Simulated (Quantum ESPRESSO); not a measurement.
**Energy of Ta$_{2}$Se along an even scaling of the cell**

System: Ta$_{2}$Se (P4/nmm, 6 atoms in the cell).
Method: Kohn-Sham DFT of a periodic cell, PBEsol, GBRV 1.5 PBEsol, no spin polarisation (Quantum ESPRESSO 7.5).

The 7 runs differ only in the geometry, by an even scaling of the cell at fixed fractional positions. The structure derives from an entry of the Crystallography Open Database.

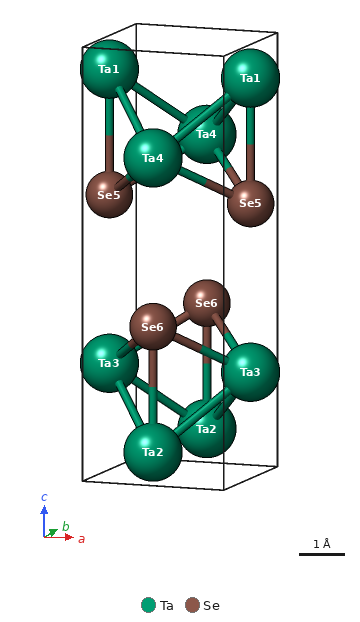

Figure 1. The structure of run 4 (ball-and-stick view of the cell of the calculation, seen slightly off an axis; atoms are numbered from 1 in the order of the input). An atom can appear more than once, as a periodic image.

### The input of run 4
```
&CONTROL
  calculation = 'scf'
  prefix = 'pwscf'
  outdir = './tmp'
  pseudo_dir = './pseudo'
  tprnfor = .true.
  tstress = .true.
  disk_io = 'low'
/
&SYSTEM
  ibrav = 0
  celldm(1) = 8
  nat = 6
  ntyp = 2
  ecutwfc = 56
  ecutrho = 448
  nbnd = 43
  occupations = 'smearing'
  smearing = 'fd'
  degauss = 0.00367493
/
&ELECTRONS
  conv_thr = 1.2d-09
  electron_maxstep = 120
  mixing_beta = 0.5
/
ATOMIC_SPECIES
Ta   180.9479 ta_pbesol_v1.uspp.F.UPF
Se    78.9710 se_pbesol_v1.uspp.F.UPF
CELL_PARAMETERS alat
  0.7972282088265   0.0000000000000   0.0000000000000
  0.0000000000000   0.7972282088265   0.0000000000000
  0.0000000000000   0.0000000000000   2.3224734071651
ATOMIC_POSITIONS crystal
Ta     0.0000000000    0.5000000000    0.9224000000
Ta     0.5000000000    0.0000000000    0.0776000000
Ta     0.0000000000    0.5000000000    0.2447000000
Ta     0.5000000000    0.0000000000    0.7553000000
Se     0.0000000000    0.5000000000    0.6335000000
Se     0.5000000000    0.0000000000    0.3665000000
K_POINTS automatic
8 8 3 0 0 0
```

### File pp_density.in of run 4
```
&INPUTPP
  prefix = 'pwscf'
  outdir = './tmp'
  filplot = 'density.dat'
  plot_num = 0
/
&PLOT
  nfile = 1
  filepp(1) = 'density.dat'
  iflag = 3
  output_format = 6
  fileout = 'density.cube'
/
```

### File pp_potential.in of run 4
```
&INPUTPP
  prefix = 'pwscf'
  outdir = './tmp'
  filplot = 'potential.dat'
  plot_num = 11
/
&PLOT
  nfile = 1
  filepp(1) = 'potential.dat'
  iflag = 3
  output_format = 6
  fileout = 'potential.cube'
/
```

Command:
```bash
OMP_NUM_THREADS=1 mpirun -n 2 pw.x -nk 2 -in pw.in > pw.out
OMP_NUM_THREADS=1 mpirun -n 1 pp.x -in pp_density.in > pp_density.out
OMP_NUM_THREADS=1 mpirun -n 1 pp.x -in pp_potential.in > pp_potential.out
```

Lattice vectors (Å) and fractional positions of run 4:
```
   3.375000    0.000000    0.000000
   0.000000    3.375000    0.000000
   0.000000    0.000000    9.832000
Ta  0.000000  0.500000  0.922400
Ta  0.500000  0.000000  0.077600
Ta  0.000000  0.500000  0.244700
Ta  0.500000  0.000000  0.755300
Se  0.000000  0.500000  0.633500
Se  0.500000  0.000000  0.366500
```

Run 2 has the same physical settings and fractional positions; its lattice vectors (Å) are:
```
   3.329386    0.000000    0.000000
   0.000000    3.329386    0.000000
   0.000000    0.000000    9.699119
```

### Results, with one run withheld

```tsv
run	volume per atom (Å³)	free energy per atom, from the lowest run given (meV)	pressure (GPa)
1	17.546	21.22	8.79
2	17.919	?	?
3	18.292	0.00	0.55
4	18.665	2.82	−2.96
5	19.039	13.40	−6.12
6	19.412	30.96	−8.96
7	19.785	54.81	−11.51
```

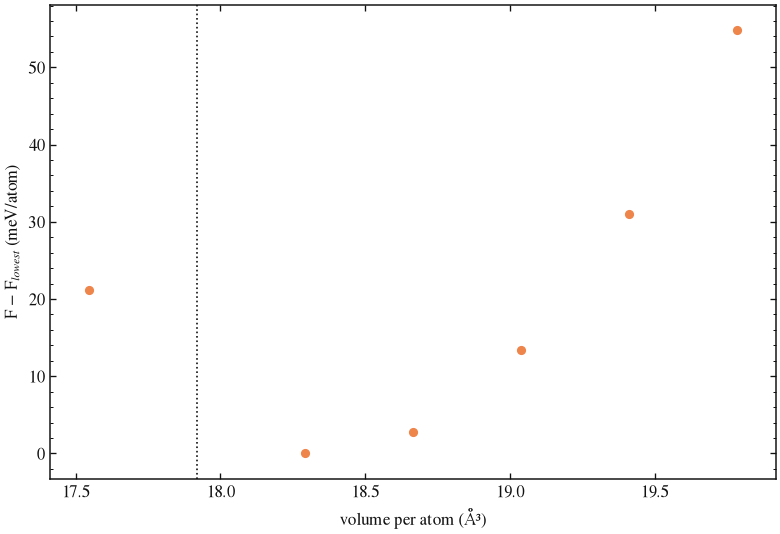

Figure 2. Free energy per atom of the runs given; the dotted line marks run 2.

Estimate the energy of run 2 from the others.

A cubic polynomial in V^(−2/3) (the Birch–Murnaghan form), fitted to the 6 runs given, misses them by at most 0.01 meV per atom. With x = V^(−2/3) − 0.14161 Å⁻², it reads F = 4.9224 − 4728.5 x + 1.1113e+06 x² + 7.3089e+05 x³ (meV per atom). At run 2 it gives 5.82 meV per atom, and the run itself gives 5.81. The slope of the fit gives a pressure −dF/dV of 4.48 GPa there, and the run prints 4.45 GPa. The fit has its minimum at 18.351 Å³ per atom, where V d²F/dV² gives 179 GPa. Cell shape and fractional positions are held, so this is the stiffness under even scaling; the relaxed bulk modulus wasn't computed and can be far lower in a crystal of layers, chains or molecules like this one.

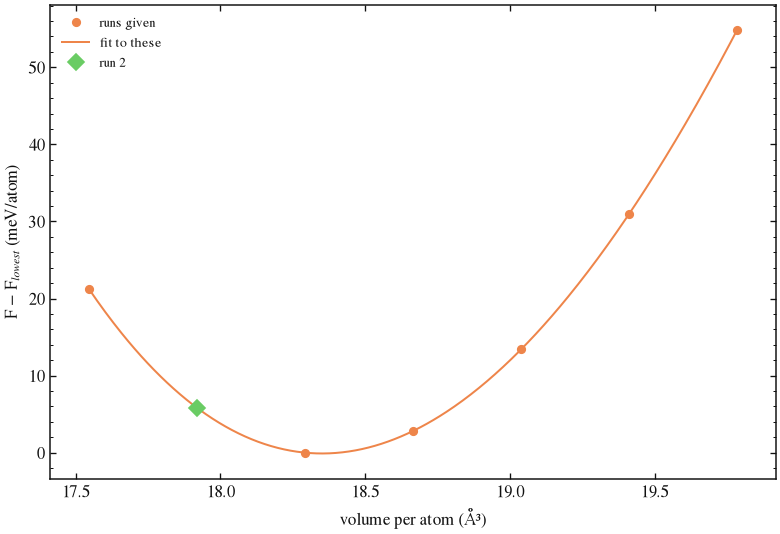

Figure 3. The fit and the withheld run.

### Some lines of the output (run 2)
```
[...]
     total energy              =    -653.83224419 Ry
     total energy              =    -653.82955189 Ry
     total energy              =    -653.83455179 Ry
     total energy              =    -653.83492982 Ry
     total energy              =    -653.83502889 Ry
     total energy              =    -653.83505059 Ry
     total energy              =    -653.83505136 Ry
     total energy              =    -653.83505152 Ry
     total energy              =    -653.83505153 Ry
     the Fermi energy is    16.5584 ev
!    total energy              =    -653.83505153 Ry
     The total energy is F=E-TS. E is the sum of the following terms:
     Computing stress (Cartesian axis) and pressure
          total   stress  (Ry/bohr**3)                   (kbar)     P=       44.54
```

Notes on the run: negative rho. Spin–orbit coupling is left out, which matters for Ta.

Time and hardware: 7 timed runs behind this (PBEsol single point; inputs of 6 atoms) needed 79 to 89 s of wall time each (median 85 s), on 2 MPI ranks of Arm Neoverse V2. The hosts were shared with other jobs, which can slow a run.
